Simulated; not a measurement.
## Al24HO36: single-point calculation (part 2 of 3)

The same run, continued: Al24HO36 (defect cell, 61 atoms in the cell); DFT PBE, scalar-relativistic, plane waves, PAW, spin-polarised; cutoff 420 eV, 2×2×1 k-mesh, Gaussian smearing of 0.05 eV, collinear spins. The structure derives from a Materials Project entry.

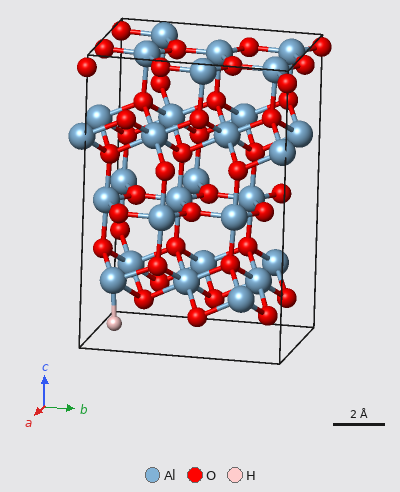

The structure as given in the input (ball-and-stick view of the cell of the calculation, seen slightly off an axis). An atom can appear more than once, as a periodic image.

## Output, continued
```
--- Per-component energies (eV) ---
  E_band       = 253.350823
  E_kinetic    = 7106.566333
  E_local      = -12380.948128  (includes V_loc(G=0)·N_el)
  E_nonlocal   = 1955.730536
  E_hartree    = 4581.225229
  E_xc         = -3685.182334
  E_vxc        = -4186.072713  (∫ρ·V_xc dr)
  E_paw        = -16934.513005  (= ΣΔE_a)
  E_vpaw       = -1404.457961  (= ΣTr[D̂ρ^β])
  E_aug_tail   = 0.090154  (compensation charges beyond the density's cutoff)
  E_ewald      = -14067.069676
  E_smearing   = -0.000000  (= −TS)
  E_closure    = -0.000000  (closes the sum)
  Σ components = -33424.100891   (vs F -33424.100891, Δ=0.00e0)
--- Forces (eV/Å), atoms counted from 1 ---
  atom   1  Al     0.04413503    -0.03000753    -0.06317661
  atom   2  Al     0.07060497    -0.03816171     0.13099484
  atom   3  Al    -0.08117044     0.01592376    -0.02784752
  atom   4  Al    -0.00129135     0.00083725    -0.01691278
  atom   5  Al    -0.05013470     0.05949007    -0.02660732
  atom   6  Al    -0.00078952     0.00027338    -0.00988722
  atom   7  Al    -0.00488462    -0.00219247     0.01274393
  atom   8  Al    -0.00524311     0.00446149    -0.01285631
  atom   9  Al     0.00549631     0.00048475     0.02257621
  atom  10  Al     0.00049265    -0.00126666    -0.00960402
  atom  11  Al    -0.00293829    -0.00472772    -0.00885296
  atom  12  Al     0.00341930     0.00474344    -0.01112439
  atom  13  Al     0.00213693     0.00114340    -0.02131156
  atom  14  Al     0.00002245    -0.00249221    -0.01878124
  atom  15  Al    -0.00649819     0.00204350     0.00837416
  atom  16  Al     0.11789240     0.07033913     0.01782814
  atom  17  Al    -0.00097495     0.00167512    -0.03323964
  atom  18  Al    -0.00599178    -0.13456284     0.01743570
  atom  19  Al     0.00011011    -0.00122719    -0.01527337
  atom  20  Al    -0.00107759     0.00517596     0.01928303
  atom  21  Al     0.00145016     0.00042475    -0.01730603
  atom  22  Al    -0.01036085     0.00364170     0.01346104
  atom  23  Al     0.03031132    -0.01515855     0.01860749
  atom  24  Al    -0.08285004     0.04544776    -0.03912949
  atom  25  O      0.00525313    -0.00210650     0.00872562
  atom  26  O     -0.00259269     0.00188776     0.02168039
  atom  27  O      0.00791005     0.01317284     0.01242947
  atom  28  O     -0.08279519     0.04651388     0.04757501
  atom  29  O     -0.00763040    -0.01412982     0.01189298
  atom  30  O      0.00574751    -0.00398136     0.00016956
  atom  31  O     -0.00095091    -0.00079054     0.00975718
  atom  32  O      0.00572497    -0.00108670    -0.01424225
  atom  33  O     -0.00141156     0.00144178     0.00988506
  atom  34  O      0.00164421    -0.00396367    -0.00436037
  atom  35  O     -0.05708457    -0.04220977    -0.01765535
  atom  36  O      0.00707236     0.06998256    -0.01870489
  atom  37  O     -0.00102317     0.00044982     0.02158862
  atom  38  O      0.00025608    -0.00024481     0.01657169
  atom  39  O      0.00195355    -0.00041997     0.01531745
  atom  40  O     -0.09243250    -0.28601069     0.13569909
  atom  41  O      0.00289063    -0.00205814     0.01851718
  atom  42  O      0.20725368     0.21980589     0.13436445
  atom  43  O     -0.00217838    -0.00349336     0.01467594
  atom  44  O      0.01745785    -0.00566032    -0.02135270
  atom  45  O      0.00146158     0.00444726     0.01545059
  atom  46  O     -0.02206383     0.00804274    -0.01003396
  atom  47  O     -0.01149282     0.00590558    -0.03042441
  atom  48  O      0.10744254    -0.05488832    -0.02842892
  atom  49  O     -0.01659339     0.00855969     0.01587681
  atom  50  O     -0.01649013     0.01062347     0.01706012
  atom  51  O      0.00264267    -0.00175303    -0.10566665
  atom  52  O      0.00232648    -0.00041968     0.00576593
  atom  53  O      0.01353553    -0.00832920     0.04582948
  atom  54  O      0.00113422    -0.00168854     0.00562698
  atom  55  O      0.00700615    -0.00038499    -0.01391018
  atom  56  O      0.00032477     0.00002488     0.01077839
  atom  57  O      0.00069106    -0.00415981    -0.00135408
  atom  58  O     -0.00275990     0.00109659     0.00155101
  atom  59  O      0.01360361    -0.00682674     0.02119215
  atom  60  O     -0.00075031     0.00041089     0.00485989
  atom  61  H     -0.11775756     0.06641704    -0.28577050
  max |Σ_I F_I| component: 8.08e-4 eV/Å
--- Band table (eV; the first three rows and the last of 8) ---
  k-point 0 ↑: bands = ["-11.9696", "-11.7091", "-11.0570", "-11.0294", "-10.9479", "-10.9246", "-10.8582", "-10.6865", "-10.6510", "-10.6319", "-10.6261", "-10.6113", "-10.5607", "-10.2047", "-9.9357", "-9.9158", "-9.6879", "-9.6751", "-9.5210", "-9.4895", "-9.4374", "-9.4190", "-9.4081", "-9.3928", "-9.0974", "-9.0235", "-8.9342", "-8.9123", "-8.9110", "-8.8636", "-8.8601", "-8.8510", "-8.8460", "-8.7484", "-8.7192", "-8.6239", "0.0959", "0.5042", "0.6953", "0.8532",
      "0.8662", "0.9391", "0.9982", "1.0090", "1.2044", "1.3095", "1.5962", "1.8085", "1.8204", "1.9263", "2.0381", "2.0670", "2.0711", "2.2052", "2.2553", "2.5453", "2.5749", "2.5989", "2.6970", "2.7248", "2.7417", "2.8223", "2.9556", "3.0413", "3.1421", "3.2002", "3.2298", "3.2504", "3.2595", "3.3001", "3.3164", "3.3332", "3.3553", "3.3843", "3.4249", "3.4558", "3.4957", "3.5072", "3.5756", "3.6997",
      "3.7656", "3.9734", "3.9751", "3.9957", "4.0101", "4.0407", "4.0431", "4.3039", "4.3297", "4.5821", "4.6138", "4.9476", "4.9735", "5.0732", "5.1464", "5.1621", "5.1801", "5.2387", "5.2471", "5.2780", "5.3255", "5.3450", "5.3589", "5.4652", "5.5804", "5.6843", "5.7403", "5.7632", "5.8768", "5.8866", "5.9450", "5.9819", "6.0019", "6.0100", "6.0369", "6.0488", "6.0674", "6.3146", "6.3672", "6.3873",
      "6.4151", "6.4407", "6.4775", "6.5280", "6.5562", "6.6229", "6.6329", "6.6491", "6.6567", "6.6720", "6.7059", "6.7169", "6.7293", "6.7657", "6.8077", "6.8181", "6.8548", "6.8600", "6.8764", "7.0585", "7.0772", "7.0783", "7.1531", "7.8662", "8.7351", "12.3736", "13.8049", "14.2557", "14.6691", "14.7187", "14.7666", "14.9155", "14.9403", "15.0089", "15.3302", "15.3716", "15.3835", "15.5235", "15.6329", "15.6659",
      "15.9184", "16.0170", "16.0671", "16.0825", "16.2546", "16.3268", "16.6479", "16.8756", "16.9191", "16.9894", "17.0327", "17.0788", "17.1299", "17.2127", "17.4814", "17.6906", "17.7120", "17.7335", "18.0936", "18.2010", "18.7158", "18.9656", "19.2445", "19.3243", "19.4078", "19.4497", "19.4863", "19.5317", "19.5773", "19.6815", "19.7275", "19.7887", "19.8510", "20.0077", "20.0840", "20.1847", "20.2116", "20.2290", "20.3377", "20.3489",
      "20.3640", "20.4091", "20.4265", "20.4799", "20.5187", "20.6541"]
  k-point 1 ↑: bands = ["-11.7099", "-11.6789", "-11.4907", "-11.4598", "-10.6963", "-10.6508", "-10.6421", "-10.6342", "-10.6295", "-10.6183", "-10.6114", "-10.5948", "-10.5721", "-10.5319", "-10.0556", "-10.0266", "-9.5231", "-9.5138", "-9.4497", "-9.4324", "-9.4274", "-9.4108", "-9.3940", "-9.3836", "-9.0362", "-9.0199", "-8.9979", "-8.9659", "-8.9198", "-8.9053", "-8.8905", "-8.8776", "-8.8625", "-8.8586", "-8.6443", "-8.6117", "0.0061", "0.4871", "0.5077", "0.5727",
      "0.7916", "0.8456", "0.8796", "0.9277", "1.4505", "1.7934", "1.8206", "1.9130", "2.0117", "2.0855", "2.1107", "2.1448", "2.1690", "2.1947", "2.1966", "2.2068", "2.3465", "2.4105", "2.6306", "2.6904", "2.7087", "2.8563", "2.9230", "2.9366", "2.9834", "3.0402", "3.1117", "3.1501", "3.3001", "3.3290", "3.3544", "3.3806", "3.4151", "3.4268", "3.5245", "3.5457", "3.7800", "3.7816", "3.8179", "3.8288",
      "3.8415", "3.9095", "3.9551", "3.9820", "4.2394", "4.2683", "4.4895", "4.5224", "4.5841", "4.6167", "4.7084", "4.7788", "4.8321", "4.8450", "4.8764", "4.9520", "5.0616", "5.1458", "5.2110", "5.2922", "5.3531", "5.3671", "5.4514", "5.4713", "5.5014", "5.5394", "5.5995", "5.6589", "5.6949", "5.7344", "5.7870", "5.8054", "5.8482", "5.9049", "5.9063", "6.0121", "6.0697", "6.0949", "6.2798", "6.2941",
      "6.4141", "6.5008", "6.5099", "6.5247", "6.5460", "6.5744", "6.6217", "6.6489", "6.6695", "6.6736", "6.7201", "6.7230", "6.7599", "6.7830", "6.7960", "6.8427", "6.8734", "6.9805", "7.0763", "7.0919", "7.1736", "7.2231", "7.4704", "7.5281", "8.8134", "13.5288", "13.6509", "14.1701", "14.3545", "14.6335", "14.7159", "14.7798", "14.9117", "15.1870", "15.2633", "15.3548", "15.3787", "15.5110", "15.5345", "15.9409",
      "16.0937", "16.1236", "16.1597", "16.2217", "16.3502", "16.5623", "16.6092", "16.6866", "16.8222", "16.9245", "16.9844", "17.1027", "17.1109", "17.1693", "17.2312", "17.4491", "17.5224", "17.6000", "18.1661", "18.2467", "18.7112", "18.9942", "19.2296", "19.2960", "19.3524", "19.3933", "19.5453", "19.5635", "19.5974", "19.6593", "19.7344", "19.7664", "19.8352", "19.8922", "20.0427", "20.0965", "20.2146", "20.2499", "20.2705", "20.3357",
      "20.3625", "20.3993", "20.4257", "20.5001", "20.5257", "20.6651"]
  k-point 2 ↑: bands = ["-11.5115", "-11.4912", "-11.3409", "-11.3120", "-10.9198", "-10.9168", "-10.8327", "-10.8042", "-10.6759", "-10.6604", "-10.6408", "-10.5751", "-10.3899", "-10.3748", "-9.9566", "-9.9441", "-9.8103", "-9.7814", "-9.5989", "-9.5839", "-9.5272", "-9.4904", "-9.4326", "-9.4196", "-8.9813", "-8.9518", "-8.9158", "-8.8760", "-8.8670", "-8.8554", "-8.8475", "-8.8325", "-8.7632", "-8.7462", "-8.6486", "-8.6381", "0.4542", "1.0605", "1.0784", "1.0978",
      "1.1283", "1.1496", "1.2335", "1.3321", "1.6545", "1.8474", "1.8656", "1.8730", "1.9989", "2.1318", "2.2024", "2.2551", "2.2895", "2.3009", "2.3860", "2.5396", "2.5536", "2.5731", "2.5901", "2.5926", "2.6110", "2.6326", "2.6751", "2.6801", "2.8578", "2.9106", "2.9625", "2.9655", "3.2259", "3.2516", "3.2768", "3.2936", "3.3186", "3.3455", "3.4509", "3.4951", "3.5693", "3.6285", "3.6760", "3.7245",
      "3.7525", "3.7628", "3.8461", "3.8876", "3.8986", "3.9371", "4.0630", "4.0725", "4.0820", "4.1012", "4.3911", "4.4182", "4.5425", "4.6394", "4.7077", "4.7629", "4.9110", "4.9683", "5.0563", "5.0998", "5.2281", "5.2707", "5.5184", "5.5430", "5.6106", "5.6313", "5.6670", "5.6968", "5.7158", "5.7456", "5.8017", "5.8262", "5.8445", "5.8775", "5.9503", "5.9938", "6.0785", "6.1005", "6.1099", "6.1225",
      "6.3557", "6.3705", "6.4461", "6.4957", "6.5323", "6.5691", "6.6034", "6.6234", "6.6511", "6.6589", "6.7079", "6.7215", "6.7231", "6.7714", "6.8013", "6.8240", "7.1209", "7.1512", "7.2181", "7.2518", "7.2674", "7.2901", "7.3082", "7.3795", "9.1479", "14.1750", "14.2291", "14.5501", "14.6523", "15.0716", "15.2164", "15.2312", "15.4024", "15.5929", "15.5995", "15.6232", "15.7037", "15.8262", "15.9005", "16.2797",
      "16.3720", "16.7703", "16.8149", "16.9423", "16.9859", "17.1234", "17.1745", "17.2491", "17.3153", "17.4018", "17.4466", "17.4675", "17.5801", "17.6824", "17.8035", "17.9907", "18.0306", "18.0807", "18.1062", "18.1581", "18.6899", "18.8423", "18.9728", "19.0563", "19.1012", "19.1235", "19.1393", "19.1851", "19.2024", "19.2210", "19.2600", "19.2907", "19.4499", "19.5446", "19.6775", "19.8018", "19.8570", "19.9696", "20.0024", "20.0081",
      "20.1276", "20.1967", "20.2560", "20.2788", "20.2935", "20.3537"]
  k-point 3 ↓: bands = ["-11.3889", "-11.3705", "-11.2259", "-11.1896", "-11.1597", "-11.1489", "-11.0388", "-11.0211", "-10.5331", "-10.5090", "-10.4556", "-10.4415", "-10.2631", "-10.2490", "-10.0343", "-10.0147", "-9.8592", "-9.8481", "-9.7542", "-9.7420", "-9.2925", "-9.2779", "-9.2425", "-9.2269", "-9.0005", "-8.9701", "-8.9479", "-8.9300", "-8.8839", "-8.8751", "-8.8358", "-8.8226", "-8.6885", "-8.6708", "-8.6444", "-8.6203", "0.8457", "1.0037", "1.0432", "1.0992",
      "1.2935", "1.3315", "1.5008", "1.5822", "1.6044", "1.6231", "1.6891", "1.6931", "1.9219", "1.9712", "2.0573", "2.0876", "2.3077", "2.3276", "2.4721", "2.5220", "2.5390", "2.5645", "2.5759", "2.6212", "2.6881", "2.7393", "2.7521", "2.7857", "2.9391", "3.0080", "3.0859", "3.0935", "3.1622", "3.1885", "3.4256", "3.4754", "3.5206", "3.5510", "3.6022", "3.6195", "3.6506", "3.6593", "3.6732", "3.6843",
      "3.7101", "3.7336", "3.7509", "3.7604", "3.8416", "3.8797", "3.9030", "3.9225", "4.1908", "4.2653", "4.3749", "4.4115", "4.5518", "4.6149", "4.6546", "4.7008", "4.9164", "4.9450", "5.2389", "5.3069", "5.3511", "5.3788", "5.4138", "5.4294", "5.4625", "5.4978", "5.5141", "5.5340", "5.5738", "5.6051", "5.8429", "5.8650", "5.9538", "5.9769", "6.0891", "6.0948", "6.2430", "6.2684", "6.2925", "6.3274",
      "6.4743", "6.4985", "6.5765", "6.5837", "6.6000", "6.6236", "6.6357", "6.6566", "6.6936", "6.7342", "6.7895", "6.7965", "6.8304", "6.8683", "7.0278", "7.0515", "7.0708", "7.0873", "7.0959", "7.1321", "7.1600", "7.1725", "7.2149", "7.2981", "10.5400", "14.4374", "14.4534", "14.5415", "14.7792", "14.7982", "14.8097", "14.9954", "15.1221", "15.5388", "15.7798", "15.7918", "15.8275", "15.9242", "16.0901", "16.1926",
      "16.2452", "16.2992", "16.3342", "16.3860", "16.6508", "17.0591", "17.2109", "17.3254", "17.4777", "17.5112", "17.5478", "17.5663", "17.5840", "17.5976", "17.6442", "17.7122", "18.0708", "18.0894", "18.2430", "18.3016", "18.8922", "18.9848", "19.0022", "19.1548", "19.1884", "19.2069", "19.2556", "19.2791", "19.3103", "19.3512", "19.3693", "19.3988", "19.6431", "19.7111", "19.7824", "19.8349", "19.9082", "19.9581", "19.9703", "20.0127",
      "20.1187", "20.1402", "20.1732", "20.3535", "20.4129", "20.4911"]
--- Löwdin populations: 61 sites ---
  site symbol       q [e]    m [muB]
     0     Al      1.7365    -0.0001
     1     Al      1.7571    -0.0065
     2     Al      1.7404    -0.0006
     3     Al      1.7399    -0.0001
     4     Al      1.7399    -0.0004
     5     Al      1.7387     0.0002
     6     Al      1.7392     0.0001
     7     Al      1.7405     0.0001
     8     Al      1.7384     0.0002
     9     Al      1.7410     0.0001
    10     Al      1.7405    -0.0000
    11     Al      1.7408    -0.0000
    12     Al      1.6612    -0.0000
    13     Al      1.6614    -0.0001
    14     Al      1.6652     0.0007
    15     Al      1.6785     0.0041
    16     Al      1.6616    -0.0000
    17     Al      1.6779     0.0041
    18     Al      1.6639     0.0003
    19     Al      1.6614     0.0015
    20     Al      1.6627     0.0001
    21     Al      1.6601     0.0002
    22     Al      1.6595     0.0022
    23     Al      1.6771     0.0067
    24      O      6.8481     0.0000
    25      O      6.8469     0.0000
    26      O      6.8485     0.0009
    27      O      6.8420     0.0407
    28      O      6.8483     0.0006
    29      O      6.8452     0.0007
    30      O      6.8486     0.0001
    31      O      6.8510     0.0003
    32      O      6.8482     0.0001
    33      O      6.8468     0.0003
    34      O      6.8476     0.0276
    35      O      6.8467     0.0274
    36      O      6.7769     0.0001
    37      O      6.7776     0.0000
    38      O      6.7757     0.0000
    39      O      6.7482     0.1380
    40      O      6.7764     0.0001
    41      O      6.7487     0.1362
    42      O      6.7758     0.0006
    43      O      6.7772     0.0007
    44      O      6.7760     0.0003
    45      O      6.7772     0.0039
    46      O      6.7782    -0.0001
    47      O      6.7636     0.0799
    48      O      6.7889    -0.0010
    49      O      6.7888    -0.0010
    50      O      6.7876     0.0134
    51      O      6.7888     0.0001
    52      O      6.7861    -0.0011
    53      O      6.7888     0.0001
    54      O      6.7889     0.0047
    55      O      6.7884     0.0035
    56      O      6.7889     0.0000
    57      O      6.7892     0.0001
    58      O      6.7884     0.0044
    59      O      6.7884     0.0001
    60      H      1.0141     0.4901
  spilling = 0.007688 (of n_electrons = 289.000000)
--- Bader charges: 61 sites ---
  site symbol  charge [e]  shift [e]    m [muB]
     0     Al      2.5369     0.0015     0.0015
     1     Al      2.5215     0.0014     0.0031
     2     Al      2.5340     0.0015     0.0004
     3     Al      2.5324     0.0014     0.0000
     4     Al      2.5338     0.0015     0.0005
     5     Al      2.5323     0.0014     0.0000
     6     Al      2.5337     0.0014     0.0005
     7     Al      2.5319     0.0014     0.0001
     8     Al      2.5338     0.0015     0.0006
     9     Al      2.5320     0.0014     0.0001
    10     Al      2.5324     0.0014     0.0000
    11     Al      2.5326     0.0014     0.0000
    12     Al      2.5475     0.0025     0.0000
    13     Al      2.5476     0.0025     0.0000
    14     Al      2.5478     0.0025     0.0004
    15     Al      2.5487     0.0022     0.0007
    16     Al      2.5473     0.0025     0.0000
    17     Al      2.5488     0.0022     0.0007
    18     Al      2.5480     0.0025     0.0001
    19     Al      2.5473     0.0026     0.0016
    20     Al      2.5479     0.0025     0.0000
    21     Al      2.5480     0.0025     0.0000
    22     Al      2.5474     0.0027     0.0026
    23     Al      2.5481     0.0024     0.0009
    24      O     -1.7063     0.0021     0.0001
    25      O     -1.7082     0.0021     0.0000
    26      O     -1.7060     0.0021     0.0011
    27      O     -1.6965     0.0020     0.0514
    28      O     -1.7061     0.0021     0.0007
    29      O     -1.7025     0.0019     0.0009
    30      O     -1.7062     0.0021     0.0001
    31      O     -1.7076     0.0021     0.0006
    32      O     -1.7061     0.0021     0.0001
    33      O     -1.7054     0.0020     0.0005
    34      O     -1.7037     0.0021     0.0380
    35      O     -1.7034     0.0021     0.0378
    36      O     -1.6879     0.0009     0.0001
    37      O     -1.6877     0.0009     0.0000
    38      O     -1.6858     0.0009     0.0001
    39      O     -1.6046     0.0009     0.1382
    40      O     -1.6872     0.0009     0.0002
    41      O     -1.6062     0.0009     0.1367
    42      O     -1.6867     0.0009     0.0007
    43      O     -1.6867     0.0009     0.0008
    44      O     -1.6872     0.0009     0.0003
    45      O     -1.6882     0.0009     0.0051
    46      O     -1.6855     0.0008    -0.0005
    47      O     -1.6474     0.0009     0.0832
    48      O     -1.6885     0.0009    -0.0013
    49      O     -1.6888     0.0009    -0.0013
    50      O     -1.6784     0.0010     0.0152
    51      O     -1.6863     0.0009     0.0000
    52      O     -1.6869     0.0009    -0.0016
    53      O     -1.6859     0.0009     0.0000
    54      O     -1.6843     0.0010     0.0054
    55      O     -1.6851     0.0009     0.0039
    56      O     -1.6883     0.0009     0.0000
    57      O     -1.6866     0.0009     0.0002
    58      O     -1.6850     0.0009     0.0048
    59      O     -1.6849     0.0009     0.0000
    60      H     -0.2337     0.0000     0.4644
  estimated error of the sums over rays = 4.2e-4 e
```

A run of the calculation behind this (61 atoms in its input) took 5 min of wall time on 4 threads of Arm Neoverse N1, with a peak memory of 2.4 GiB. The command was `dft run input.yaml --threads 4 --pin off --max-ram 10240MiB --backend cpu --events-out ev --progress --plain --runs-dir out`. The host was shared, so the time is rough. The program was a development build.
